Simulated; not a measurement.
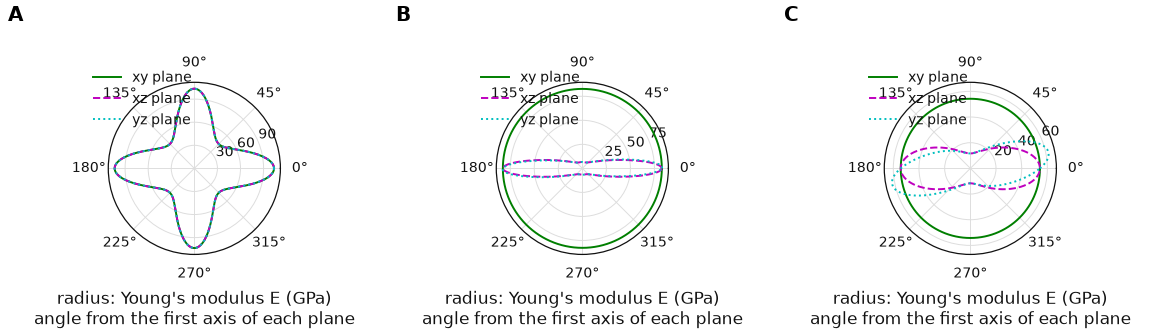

Each panel shows the Young's modulus as a function of direction in the xy, xz and yz planes for one of these solids: Ga₂O, P-3m1 (No. 164), 18.1 Å³/atom, ions relaxed; GeSb₄Te₇, P-3m1 (No. 164), 33.1 Å³/atom, ions relaxed; TePb, Fm-3m (No. 225), 35.4 Å³/atom, ions relaxed.

Computed with an electronic-structure code: elastic stress-strain coefficients at zero temperature from small strains of the given cell, Voigt order xx yy zz yz xz xy, Cartesian axes of the cell vectors; plane waves with PAW datasets, Γ-centred k mesh. Level: PBE, no spin polarisation.

Match the panels to the solids.

A is TePb (E along x, y, z: 104, 104, 104 GPa); B is Ga₂O (E along x, y, z: 82.7, 82.7, 6.71 GPa); C is GeSb₄Te₇ (E along x, y, z: 54.2, 54.2, 11.6 GPa).

For Ga₂O, limits of the calculation: metal sensitive to the k mesh; no spin polarisation, a magnetic state may lie lower; weakly bound, no dispersion correction.

For GeSb₄Te₇, limits of the calculation: a crossing between the sampled k points may be missed; weakly bound, no dispersion correction.

Timing: 3 timed runs behind this (PBE elastic-constant; inputs of 2 to 12 atoms) took 13 s to 15 min of wall time each, on 1 to 4 threads of Intel Xeon 6975P-C (Granite Rapids). The hosts were shared with other jobs. The program was a development build.
